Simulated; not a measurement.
## AlRu: single-point calculation

- system: AlRu (Pm-3m, 8 atoms in the cell)
- method: DFT r2SCAN, scalar-relativistic, plane waves, PAW, no spin polarisation

The structure derives from an entry of the Crystallography Open Database. It belongs to a series of runs on one base structure; here: the relaxed cell repeated 4 times. Figures and captions count atoms from 1; the log counts them from 0 in places.

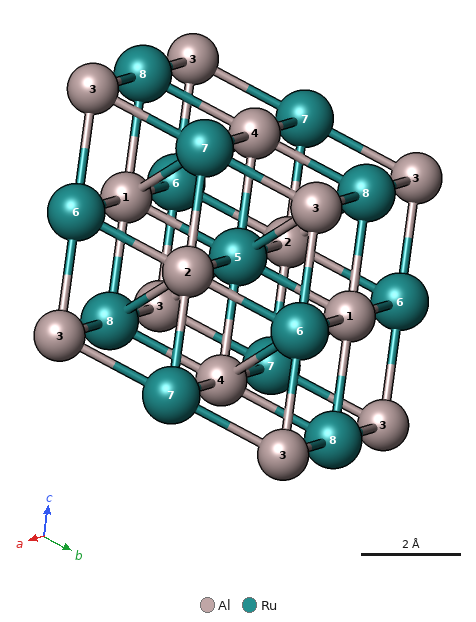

Figure 1. The structure (ball-and-stick view of the cell of the calculation, seen slightly off an axis; atoms are numbered from 1 in the order of the input). An atom can appear more than once, as a periodic image. Near neighbours in the periodic cell (some may lie outside the picture): Al has 8 Ru at 2.58 Å; Ru has 8 Al at 2.58 Å.

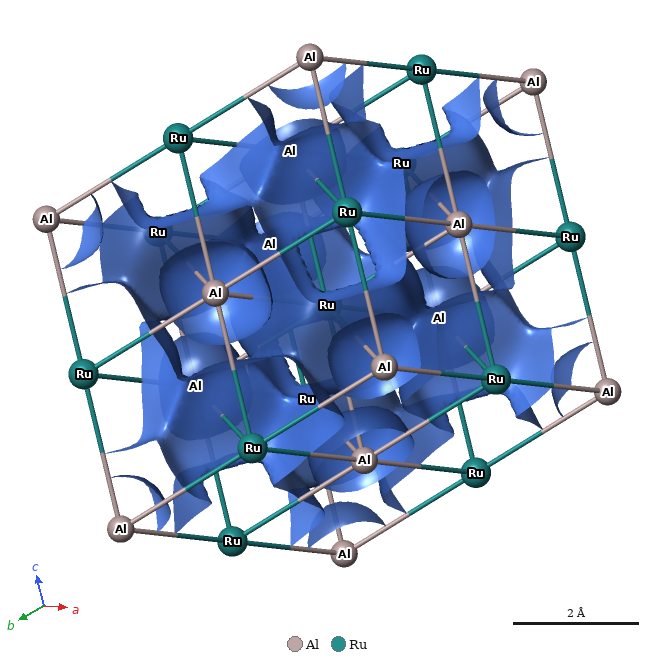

Figure 2. Isosurface of the ELF at 0.4 (blue), seen at an oblique angle. Only the valence region is drawn (cores and ρ < 0.01 e/Å³ removed). Sticks mark near contacts. The outline is the calculation cell. The ELF exceeds this value in one network that runs through the whole crystal, counted in one cell of 8 atoms.  Values along some short contacts: Al–Ru (2.58 Å): the ELF is about 0.40 at the midpoint (no localised pair between them). In a PAW calculation such maps are meaningful between the atoms, not at the nuclei.

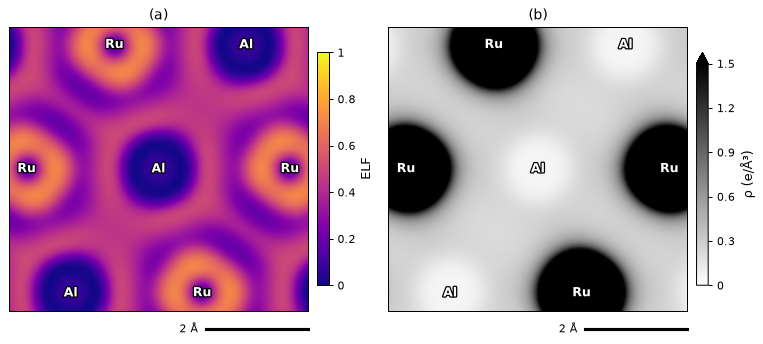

Figure 3. (a) ELF; (b) valence charge density (pseudo) on the (010) plane of the calculation cell. Al–Ru (2.58 Å): ρ is about 0.37 e/Å³ halfway; the ELF is about 0.40 at the midpoint (no shared electron pair). Away from the nuclei the density in this plane falls to 0.21 e/Å³ at its lowest. The strong features right at Ru lie inside the PAW spheres (semicore, d or f shells) and say nothing about bonding.

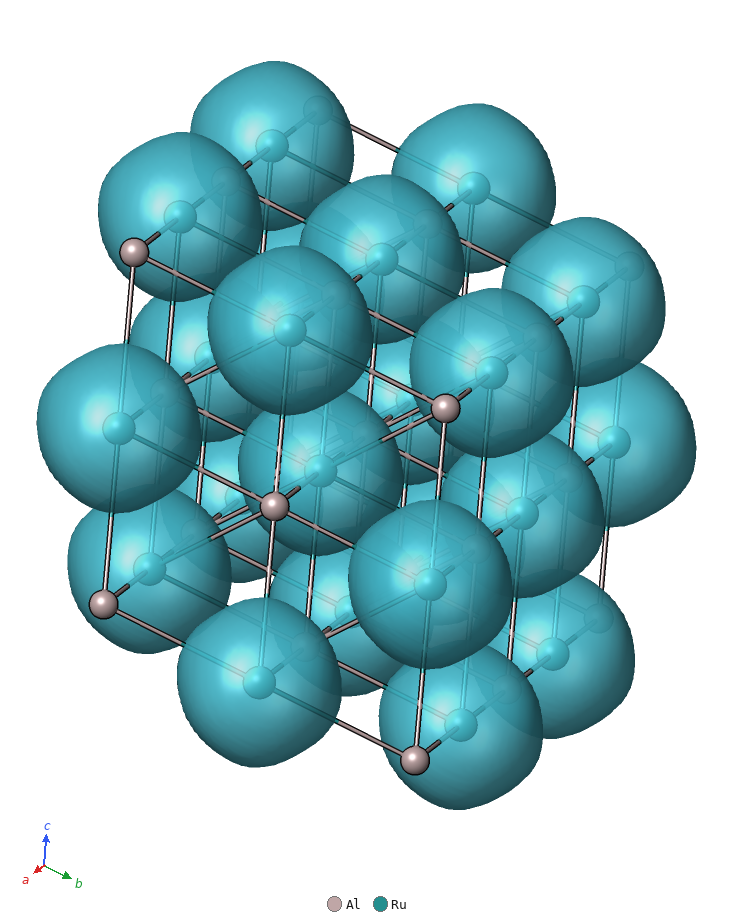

Figure 4. Isosurface of the valence charge density (pseudo) at 0.4 e/Å³ (cyan), seen slightly off an axis. Sticks mark near contacts. The outline is the calculation cell. At this value the density breaks into separate islands; it holds about 75 % of the electrons treated as valence (semicore included). It is pinched off along the Al–Ru (2.58 Å) contacts. On the grid the lowest density along these lines, outside the cores, is 0.26 e/Å³ (Al–Ru, 2.58 Å).

These pictures come from the run below.

## Input
```yaml
crystal:
  lattice:
    - [-2.9826244058, 2.9826244058, 2.9826244058]
    - [2.9826244058, -2.9826244058, 2.9826244058]
    - [2.9826244058, 2.9826244058, -2.9826244058]
  atoms:
    - { symbol: Al, position: [0.5, 0.0, 0.5] }
    - { symbol: Al, position: [0.0, 0.5, 0.5] }
    - { symbol: Al, position: [0.0, 0.0, 0.0] }
    - { symbol: Al, position: [0.5, 0.5, 0.0] }
    - { symbol: Ru, position: [0.5, 0.5, 0.5] }
    - { symbol: Ru, position: [0.0, 0.0, 0.5] }
    - { symbol: Ru, position: [0.0, 0.5, 0.0] }
    - { symbol: Ru, position: [0.5, 0.0, 0.0] }
basis:
  ecutwfc: 500
kpoints:
  mp_grid: { grid: [14, 14, 14] }
hamiltonian:
  xc: r2scan
scf:
  occupations: { method: gaussian, width: 0.15 }
output:
  forces: true
  stress: true
  eigenvalues: true
  write_density: true
  write_potential: true
  elf: true
  volumetric_format: npy
```

Run as:
```bash
dft run input.yaml --threads 1 --pin off --max-ram 2560MiB --backend cpu --events-out ev --progress --plain --runs-dir out
```

## What the program printed
```
Engine: dft, x86_64-unknown-linux-gnu
Pseudopotentials: kind: paw
Pseudopotential: Al, paw, valence charge 3, recommended cutoff 500 eV (meta_gga), Al.paw
Pseudopotential: Ru, paw, valence charge 16, recommended cutoff 500 eV (meta_gga), Ru.paw
Functional definition: r2SCAN
  parameter k0 = 0.174
  parameter k1 = 0.065
  parameter a1 = 4.9479
  exchange = r2scan_x(k0 = k0, k1 = k1, a1 = a1)
  correlation = r2scan_c
Crystal: 8 atoms, lattice volume = 106.134 Å³
Basis set: ecut = 500 eV, 2731 PW (Γ), exchange–correlation on 160×160×160 points (64 copies of the dense FFT grid, shifted against one another)
Bands: 46, of which v1, the nominal top of the filled ones, is band 38 counted from 1 (37 counted from 0)
Symmetry: 192 space group operations
Space group: Pm-3m (ITA 221), of the structure as read, at distance tolerance 4.7e-5 Å
k-points: 104 of 2744
Non-local potential: Al, projectors of the file, l = 0: 2, l = 1: 2, l = 2: 1
Non-local potential: Ru, projectors of the file, l = 0: 3, l = 1: 2, l = 2: 2, l = 3: 1
PAW form: soft (Blöchl's): semilocal exchange-correlation on the pseudo side does not see the compensation charge
PAW frozen core: Al, regenerated for the run's functional (the file was generated under x = pbe(κ = 0.804, μ = 0.2195149727645171), c = pbe(β = 0.06672455060314922))
PAW frozen core: Ru, regenerated for the run's functional (the file was generated under x = pbe(κ = 0.804, μ = 0.2195149727645171), c = pbe(β = 0.06672455060314922))
PAW one-centre angular grid: Al, 302 points (default); XC on 160 Gauss nodes
PAW one-centre angular grid: Ru, 590 points (default); XC on 160 Gauss nodes
Initial density: superposition of atomic densities (neutral atoms: chi_scale 0, normalization atom), corrected by the library's trained network
Initial wavefunctions: pseudopotential atomic-orbital guess
Functional: x = r2scan, c = r2scan; τ floored in thin density (d = 2e-4 eV/Å³)
SCF iter   1: F=—  HF=-25730.129454 eV  |F-HF|=—  |Δ(HF+E_count)|=         —  Δρ=7.03e-3  dr2=2.49e-2  dr2_τ=9.07e-2  ethr=1.77e-3  ⟨swp⟩=7.3  Hψ=19087  notcnv=0  defer=10
preconditioner: auto → Kerker (q_TF=auto, 2.581 Å⁻¹)  [metal: Δε(μ)=0.004 eV  Ē_g=6.329 eV  σ=0.150 eV  W_gap=0.01  n_scr=42 (ndim 8)  ℏωp=23.9 eV  f_vac=0.000  D(μ)=6.21/eV (n_scr^D=54)]
SCF iter   2: F=—  HF=-25730.206356 eV  |F-HF|=—  |Δ(HF+E_count)|=   7.69e-2  Δρ=3.97e-3  dr2=1.04e-2  dr2_τ=3.08e-4  ethr=3.27e-5  ⟨swp⟩=2.0  Hψ=8141  notcnv=0  defer=43
SCF iter   3: F=—  HF=-25730.204603 eV  |F-HF|=—  |Δ(HF+E_count)|=   1.75e-3  Δρ=1.16e-3  dr2=1.28e-3  dr2_τ=2.23e-4  ethr=1.37e-5  ⟨swp⟩=2.4  Hψ=8549  notcnv=0  defer=43
SCF iter   4: F=—  HF=-25730.204229 eV  |F-HF|=—  |Δ(HF+E_count)|=   3.73e-4  Δρ=3.23e-4  dr2=9.55e-5  dr2_τ=7.36e-6  ethr=1.69e-6  ⟨swp⟩=3.0  Hψ=8539  notcnv=0  defer=43
SCF iter   5: F=—  HF=-25730.204196 eV  |F-HF|=—  |Δ(HF+E_count)|=   3.39e-5  Δρ=7.24e-5  dr2=5.99e-6  dr2_τ=2.72e-7  ethr=1.26e-7  ⟨swp⟩=2.0  Hψ=5001  notcnv=0  defer=43
SCF iter   6: F=—  HF=-25730.204193 eV  |F-HF|=—  |Δ(HF+E_count)|=   2.13e-6  Δρ=1.21e-5  dr2=1.37e-7  dr2_τ=6.35e-9  ethr=7.89e-9  ⟨swp⟩=2.0  Hψ=6172  notcnv=0  defer=43
SCF iter   7: F=-25730.204193 eV  HF=-25730.204193 eV  |F-HF|=1.82e-10  |Δ(HF+E_count)|=   3.46e-9  Δρ=1.57e-6  dr2=1.57e-9  dr2_τ=3.35e-10  ethr=1.32e-10  ⟨swp⟩=12.4  Hψ=30226  notcnv=0
SCF 1 converged in 7 iterations: F = -25730.204193 eV  dr2 = 1.57e-9
  greatest PAW one-centre occupation: 0.998 electrons in one spin orbital (limit 2), on the Ru atom at site 7 (counted from 0), in its partial waves of l = 1
SCF converged after 7 iterations
Free energy (F): -25730.204193 eV
Harris-Foulkes:  -25730.204193 eV  (|F-HF|=1.82e-10)
Internal energy: -25730.134194 eV  (E = F + TS)
E sigma→0 (E₀):  -25730.169194 eV
Entropy (-TS):   -0.070000 eV (-8.750 meV/atom)
Fermi energy:    16.141106 eV
--- Per-component energies (eV) ---
  E_band       = -533.493268
  E_kinetic    = 2174.585508
  E_local      = -7155.298446  (includes V_loc(G=0)·N_el)
  E_nonlocal   = 1415.712242
  E_hartree    = 2544.828523
  E_xc         = -892.172583
  E_vxc        = -1206.465213  (∫ρ·V_xc dr)
  E_paw        = -15812.998398  (= ΣΔE_a)
  E_vpaw       = -934.174647  (= ΣTr[D̂ρ^β])
  E_aug_tail   = 0.000364  (compensation charges beyond the density's cutoff)
  E_vtau       = 82.493089  (kinetic-family band-sum trace: ∫τ·v_τ [+ j·A + Jᵃ·Aᵃ] dr)
  E_ewald      = -8003.307149
  E_core_change = -1.484255  (= ΣΔE_core)
  E_smearing   = -0.070000  (= −TS)
  E_closure    = -0.000000  (closes the sum)
  Σ components = -25730.204193   (vs F -25730.204193, Δ=0.00e0)
--- Forces (eV/Å), atoms counted from 1 ---
  atom   1  Al    -0.00000000     0.00000000    -0.00000000
  atom   2  Al    -0.00000000    -0.00000000    -0.00000000
  atom   3  Al    -0.00000000    -0.00000000     0.00000000
  atom   4  Al    -0.00000000     0.00000000     0.00000000
  atom   5  Ru     0.00000000    -0.00000000    -0.00000000
  atom   6  Ru     0.00000000    -0.00000000     0.00000000
  atom   7  Ru     0.00000000    -0.00000000     0.00000000
  atom   8  Ru     0.00000000    -0.00000000    -0.00000000
  max |Σ_I F_I| component: 1.30e-28 eV/Å
--- Stress (GPa, compression-positive) ---
       -0.022605      -0.000000      -0.000000
        0.000000      -0.022605       0.000000
       -0.000000      -0.000000      -0.022605
  P = ⅓ Tr σ = -0.0226 GPa (-0.226 kbar)
--- Band table (eV; the first three rows and the last of 104) ---
  k-point 0: bands = ["-57.7740", "-57.7377", "-57.7377", "-57.7377", "-27.1453", "-27.1453", "-27.1453", "-27.1453", "-27.1453", "-27.1453", "-26.9392", "-26.9392", "-26.9392", "-26.8976", "-26.8976", "-26.8976", "5.9365", "9.7862", "9.7862", "9.7862", "12.4121", "12.4121", "12.9612", "12.9612", "12.9612", "14.6568", "14.6568", "14.6568", "14.6568", "14.6568", "14.6568", "14.8755", "14.8755", "14.8755", "14.8755", "14.8755", "14.8755", "16.3085", "16.3085", "16.3085", "17.8774", "17.8774", "17.8774", "21.8696", "21.8696", "21.8696"]
  k-point 1: bands = ["-57.7735", "-57.7381", "-57.7377", "-57.7377", "-27.1454", "-27.1454", "-27.1431", "-27.1428", "-27.1422", "-27.1422", "-26.9421", "-26.9418", "-26.9387", "-26.9007", "-26.9007", "-26.8982", "5.9887", "9.8032", "9.8091", "9.8091", "12.4307", "12.4308", "12.8496", "12.9391", "12.9391", "14.3057", "14.3057", "14.3270", "14.3270", "14.6072", "14.6534", "14.8816", "14.8918", "15.2210", "15.2210", "15.2268", "15.2268", "16.2412", "16.2682", "16.2886", "17.9100", "17.9100", "17.9359", "21.9134", "21.9134", "21.9472"]
  k-point 2: bands = ["-57.7721", "-57.7395", "-57.7377", "-57.7377", "-27.1455", "-27.1455", "-27.1363", "-27.1352", "-27.1329", "-27.1329", "-26.9506", "-26.9495", "-26.9371", "-26.9098", "-26.9098", "-26.8997", "6.1441", "9.8363", "9.8759", "9.8759", "12.4844", "12.4865", "12.5689", "12.8424", "12.8424", "13.8777", "13.8777", "14.0438", "14.0438", "14.4693", "14.6342", "14.9007", "14.9401", "15.5536", "15.5536", "15.6536", "15.6536", "16.0437", "16.1565", "16.2302", "18.0225", "18.0225", "18.1021", "22.0640", "22.0640", "22.0911"]
  k-point 103: bands = ["-57.7555", "-57.7555", "-57.7555", "-57.7200", "-27.1765", "-27.1765", "-27.1765", "-27.1187", "-27.1187", "-27.1187", "-26.9187", "-26.9187", "-26.9187", "-26.9187", "-26.9187", "-26.9187", "9.9460", "9.9460", "9.9460", "10.4313", "10.4313", "10.4313", "11.1765", "11.1765", "11.1765", "13.2972", "13.2972", "13.2972", "14.4272", "14.4272", "14.4272", "14.4272", "14.4272", "14.4272", "16.5747", "16.5747", "16.5747", "17.9767", "17.9767", "18.6820", "18.6820", "18.6820", "19.3966", "20.4935", "20.4935", "20.4935"]
```

## Summary

- outcome: converged
- space group (tolerance 0.01 Å): Pm-3m (221)
- electrons treated: 76
- free energy: −25730.2042 eV
- Fermi energy: 16.141 eV
- gap on the k-point mesh: none (metallic)
- pressure: −0.02 GPa
- largest force (length of the vector): under 0.001 eV/Å
- hardware: 1 thread of Intel Xeon @ 2.70GHz, 189 GiB of memory available, shared host
- wall time: 64 s
- peak memory: 0.92 GiB
